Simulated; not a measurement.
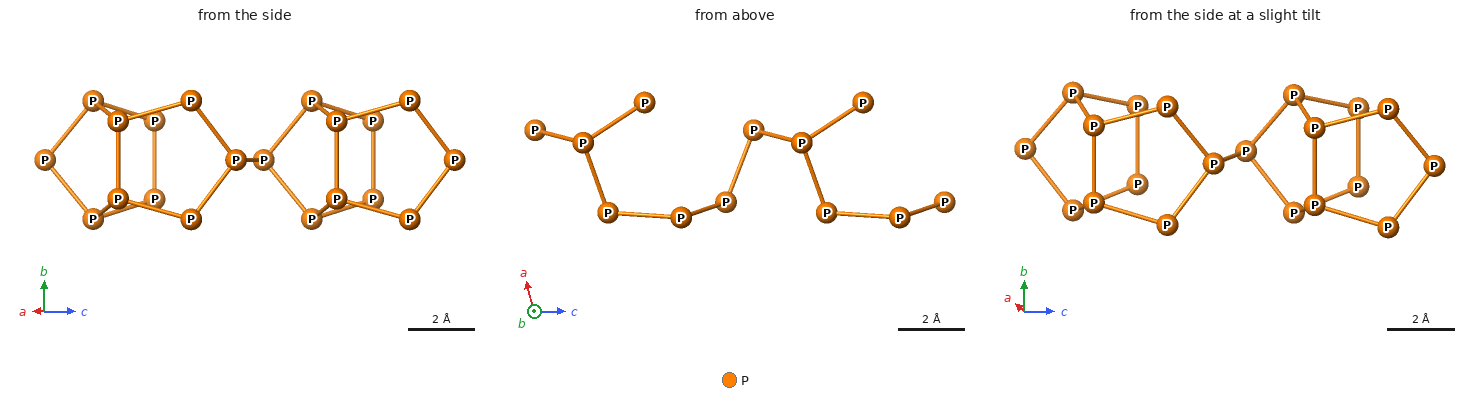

A ball-and-stick picture of a periodic sheet, seen from the side, from above and from the side at a slight tilt. The surface normal points up in side views; the vacuum is left out. 1×2 cells are drawn in the plane, with atoms at the edges repeated.

The cell holds 10 P.

How thick is it?

Answer. About 3.6 Å from the lowest to the highest atom.

Give the sequence of planes from the top.

Answer. Five planes: P / P / P / P / P.

How do the atoms link up?

Answer. P is linked to three P in a trigonal pyramidal arrangement at about 2.3 to 2.4 Å. The contacts within bonding distance build P layers parallel to the surface.

The initial geometry was a structure listed in the Materials Project. The cell was then strained or its atoms displaced on purpose. The program was used for an electronic-structure calculation on it.

At this level of theory the run's own cell isn't at rest (forces up to 1.3 eV/Å), so its distances can differ from those at equilibrium, the more so the softer the solid.

Run time: the r2SCAN single point behind this (10 atoms in its input) took 66 s of wall time on 2 threads of virtual AMD Turin (Zen 5), with a peak memory of 2.5 GiB. The host was shared with other jobs. The program was a development build.
